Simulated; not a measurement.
```
Pt Te
1.0
     4.01000    0.00000    0.00000
    -2.00500    3.47276    0.00000
     0.00000    0.00000    5.20100
Pt Te
1 2
Cartesian
  0.0000 0.0000 0.0000
  2.0050 1.1576 3.9007
  0.0000 2.3152 1.3002
```

Space group P-3m1; not relaxed (largest force 0.7 eV/Å); computed pressure about 4 GPa in this cell.

Method: Kohn-Sham DFT of a periodic cell, PBEsol, all-electron PAW datasets made for the crystal.

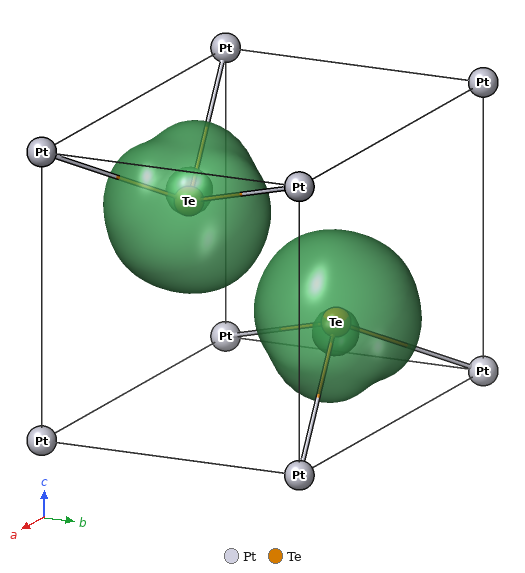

Te$_{2}$Pt. Isosurface of the ELF at 0.65 (green), seen at an oblique angle. Core shells are left out. Sticks mark near contacts.

**Where are the electrons localised?**

The surface consists of two regions wrapped around Te (the valence shell of each), counted in one cell of 3 atoms. Any copies at cell faces, edges or corners count once. Along the contacts the grid gives the following. Te–Pt (2.66 Å): the ELF is about 0.60 at the midpoint.

**Does the calculation make it a metal, or give it a gap?**

It has no gap at the Fermi level in this calculation; for some compounds with open d or f shells that is a failure of the functional, or of the magnetic order tried, and not a property.

Cost: the PBEsol band structure behind this (3 atoms in its input) took 33 s (wall time) on 2 threads of Intel Xeon at 2.5 GHz (Skylake/Cascade Lake), with a peak memory of 0.65 GiB. Launch command: `dft run input.yaml --threads 2 --pin off --max-ram 8192MiB --backend cpu --events-out ev --progress --plain --runs-dir out`. The host was shared with other jobs. The program was a development build.
